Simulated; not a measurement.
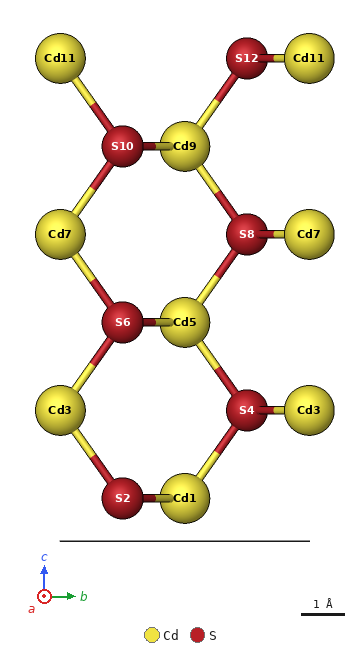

This is a (1 1 0) slab of CdS as cut from the relaxed bulk. Style: ball-and-stick. Shown: the cell of the calculation, outlined in the plane, without the vacuum, along the a axis.

Level of theory: DFT PBEsol, scalar-relativistic, plane waves, PAW. Set-up: plane-wave cutoff 420 eV; occupations gaussian; no spin polarisation. The k-mesh is chosen for each cell (8×8×8, 7×5×1). Smearing widths differ between the runs.

Now this is done to it. The atoms of the slab are relaxed at the bulk's in-plane cell.

> What is the effect?

The surface energy (mean of the two faces) falls from 0.70 to 0.43 J/m². The top spacing, between the CdS and CdS planes, goes from 2.06 to 1.86 Å (−9.5 %), the bottom one (CdS to CdS) from 2.06 to 1.86 Å (−9.5 %). The top plane rumples by 0.65 Å. The lattice vectors keep their values. The largest moves relative to the structure's centre, 0.58 Å, are those of Cd1 and Cd11. Cd11 goes at 33° to the normal (−c side). Largest moves by element: Cd 0.58 Å, S 0.17 Å. Some distances before and after: Cd–S 2.522 → 2.447 to 2.569 Å.

The changed structure in the same view:

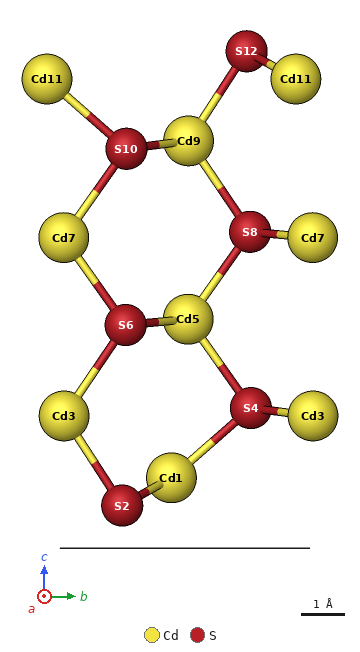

Wall-clock times, where recorded: PBEsol single point (2 runs, 2 to 12 atoms), 4.3 to 98 s each; PBEsol relaxation (12 atoms), 7.7 min. They ran on one thread (processor not recorded). Each time covers all that its run computed. The program was a development build.
